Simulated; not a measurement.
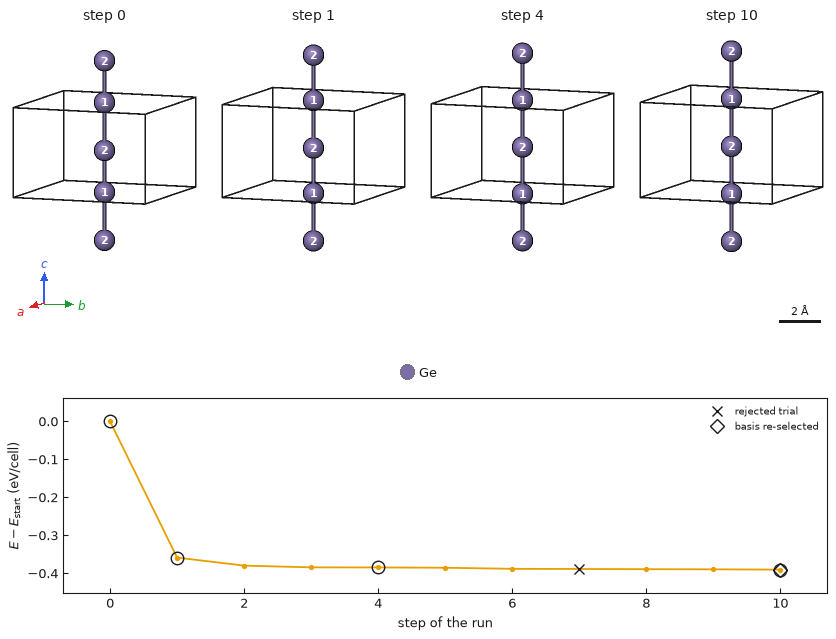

Frames of a relaxation of a wire of composition Ge, marked on the history of the run. A ball-and-stick model of the cell of the calculation, with the vacuum cut short, seen slightly off an axis.

Case: dimerised chain of atoms.

These are results of an electronic-structure code, DFT PBE, scalar-relativistic, plane waves, PAW, not measurements.

Input file:
```yaml
crystal:
  lattice:
    - [9.0, 0.0, 0.0]
    - [0.0, 9.3, 0.0]
    - [0.0, 0.0, 4.4903119406]
  atoms:
    - { symbol: Ge, position: [0.5, 0.5, 0.0], spin: 0.5 }
    - { symbol: Ge, position: [0.5, 0.5, 0.465], spin: 0.5 }
basis:
  ecutwfc: 420
kpoints:
  mp_grid: { grid: [1, 1, 14] }
hamiltonian:
  xc: pbe
scf:
  occupations: { method: gaussian, width: 0.05 }
output:
  forces: true
  stress: true
  eigenvalues: true
  populations: true
  write_density: true
  write_potential: true
  elf: true
  volumetric_format: npy
magnetization:
  spin_polarized: true
relax:
  adjacent_minimum: "off"
  f_tol: 0.01
  max_steps: 45
  cell: { fix: [a, b, alpha, beta, gamma], stress_tol: 0.03 }
```

Run as
```bash
dft run input.yaml --threads 2 --pin off --max-ram 5120MiB --backend cpu --events-out ev --progress --plain --runs-dir out
```

Q: Describe the path.

A: The largest moves relative to the structure's centre, 0.083 Å, are those of Ge1 and Ge2. Along the periodic axis the drawn cell goes c 4.490 → 4.762 Å (+6.0 %). Among the contacts that change: Ge1–Ge2 2.088 → 2.381 Å, Ge1–Ge2 (another image) 2.402 → 2.381 Å. Over 8 accepted moves (10 points after the start) the energy falls by 0.390 eV per cell of the calculation. The largest force component goes from 3.6 to 0.00023 eV/Å. The line search rejected the trial step at point 7 of the run, counted from 0. At 1 point the geometry stayed and the basis and grid were re-selected for the new cell (energy shift of 0.8 meV per cell of the calculation at most each time). The program noted that the starting moments weren't kept. Energy changes below include the shifts from bases selected anew. From step 0 to 1: Ge atoms move most (0.05 Å), energy −0.358 eV per cell of the calculation. From step 1 to 4: Ge atoms move most (0.03 Å), energy −25.8 meV per cell of the calculation. From step 4 to 10: energy −5.8 meV per cell of the calculation.

```json
{"step": "0", "E − E(0), meV/atom": "0.00", "largest force component, eV/Å": "3.5748", "note": ""}
{"step": "1", "E − E(0), meV/atom": "-179.25", "largest force component, eV/Å": "0.7632", "note": ""}
{"step": "2", "E − E(0), meV/atom": "-189.80", "largest force component, eV/Å": "0.3101", "note": ""}
{"step": "3", "E − E(0), meV/atom": "-192.11", "largest force component, eV/Å": "0.0026", "note": ""}
{"step": "4", "E − E(0), meV/atom": "-192.17", "largest force component, eV/Å": "0.0001", "note": ""}
{"step": "5", "E − E(0), meV/atom": "-192.60", "largest force component, eV/Å": "0.0004", "note": ""}
{"step": "6", "E − E(0), meV/atom": "-194.00", "largest force component, eV/Å": "0.0011", "note": ""}
{"step": "7", "E − E(0), meV/atom": "-193.97", "largest force component, eV/Å": "0.0002", "note": "rejected"}
{"step": "8", "E − E(0), meV/atom": "-194.51", "largest force component, eV/Å": "0.0000", "note": ""}
{"step": "9", "E − E(0), meV/atom": "-194.68", "largest force component, eV/Å": "0.0002", "note": ""}
{"step": "10", "E − E(0), meV/atom": "-195.07", "largest force component, eV/Å": "0.0002", "note": "same geometry, new basis"}
```

Limits of the set-up: the k-point mesh may be coarse for a cell with partly filled bands.

Cost: a run of the PBE cell relaxation behind this (2 atoms in its input) took 67 s (wall time) on 2 threads of Arm Neoverse V2, with a peak memory of 0.6 GiB. The host was shared, and the program was a development build.
